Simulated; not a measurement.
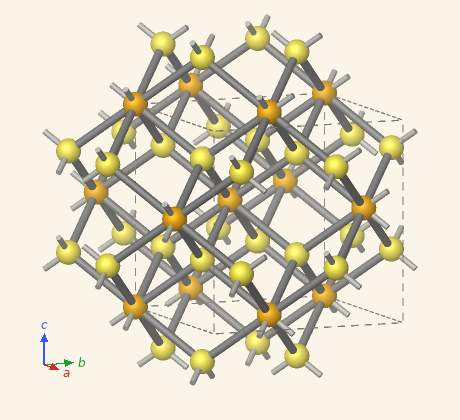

The net above was derived from one of the structures below (computed or model cells, partly hypothetical) by pruning terminal atoms and folding two-connected atoms into edges (only the bonds listed count; of a layer or chain structure one layer or chain is shown).

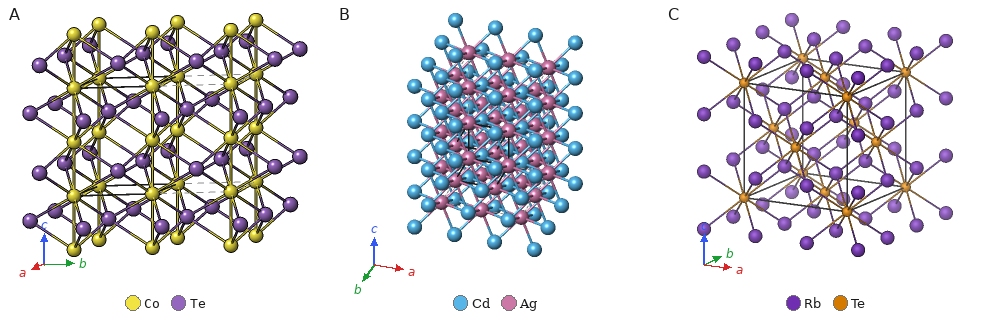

A: CoTe (bonds: Co–Co below 3 Å and Co–Te below 2.9 Å)
B: CdAg (bonds: Ag–Cd below 3.2 Å)
C: Rb₂Te (bonds: Rb–Te below 4.2 Å)
All are geometries used in or obtained from electronic-structure calculations.

Which structure gives this net?

Answer. C, Rb₂Te: a binodal (4,8)-connected, three-periodic net; Rb is a 4-connected node; Te is an 8-connected node, in the ratio 2:1. It is the flu net, known from fluorite. The others give a binodal (6,8)-connected, three-periodic net (A) and a uninodal 8-connected, three-periodic net (B).

Timing: 3 timed runs behind this (inputs of 2 to 4 atoms) took 3.6 to 79 s of wall time each, on one thread (processor not recorded). The program was a development build.
